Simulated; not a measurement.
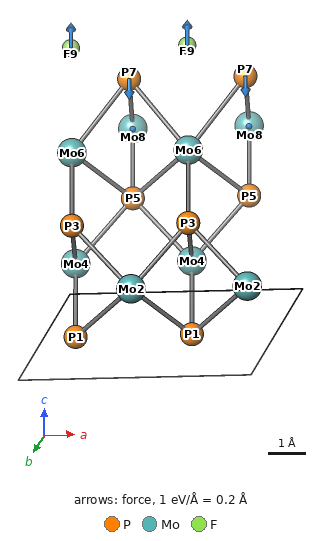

Starting geometry of a slab of composition Mo4P4F (cut from the P-6m2 phase) with the computed forces as blue arrows. Style: ball-and-stick. Shown: the 2 × 1 repeat of the cell, outlined in the plane, without the vacuum, from a free direction.

Case: F put at a bridge P-P site. The slab is the (1 0 1) face of MoP with F on it. 4 atoms are held fixed.

Theory: DFT PBEsol, scalar-relativistic, plane waves, PAW. Settings: plane-wave cutoff 420 eV; k-point mesh 10 × 7 × 1; occupations gaussian; smearing width 0.1 eV; no spin polarisation; dipole correction; atoms relaxed in a fixed cell; force threshold 0.03 eV/Å; at most 70 steps.

> Is this structure relaxed? If not, where do the atoms go?

It isn't relaxed: the largest force vector, on F9, is 4.38 eV/Å. The final displacements follow the starting forces only in part (cosine between the two patterns 0.36). After 13 geometry steps the energy has fallen by 2.620 eV per cell of the calculation. The largest force component left free by the constraints goes from 4.4 to 0.0053 eV/Å. The atom that moves furthest is F9 (2.05 Å at 63° to the normal (+c side)). By element the largest moves are F 2.05 Å, Mo 0.17 Å, P 0.14 Å. The cell doesn't change. Among the contacts that change: P7–F9 1.922 → 3.247 Å, Mo8–F9 2.110 → 1.865 Å, P5–Mo8 2.285 → 2.455 Å, Mo6–P7 2.617 → 2.497 Å. Bond angles that change, for instance: P5–Mo8–F9 120.6° → 178.3°, P7–Mo8–F9 147.8° → 94.4°, Mo6–P7–Mo8 125.5° → 133.9°.

Limits of the set-up: the cell has an odd number of electrons but was run without spin polarisation; the periodic images lie only 3.2 Å apart, so the values are limited by the cell's size.

The PBEsol relaxation behind this (9 atoms in its input) took 8.5 min of wall time on 2 threads of Arm Neoverse V2, with a peak memory of 0.96 GiB. Command: `dft run input.yaml --threads 2 --pin off --max-ram 5120MiB --backend cpu --events-out ev --progress --plain --runs-dir out`. The host was shared, so the time is rough. The program was a development build.
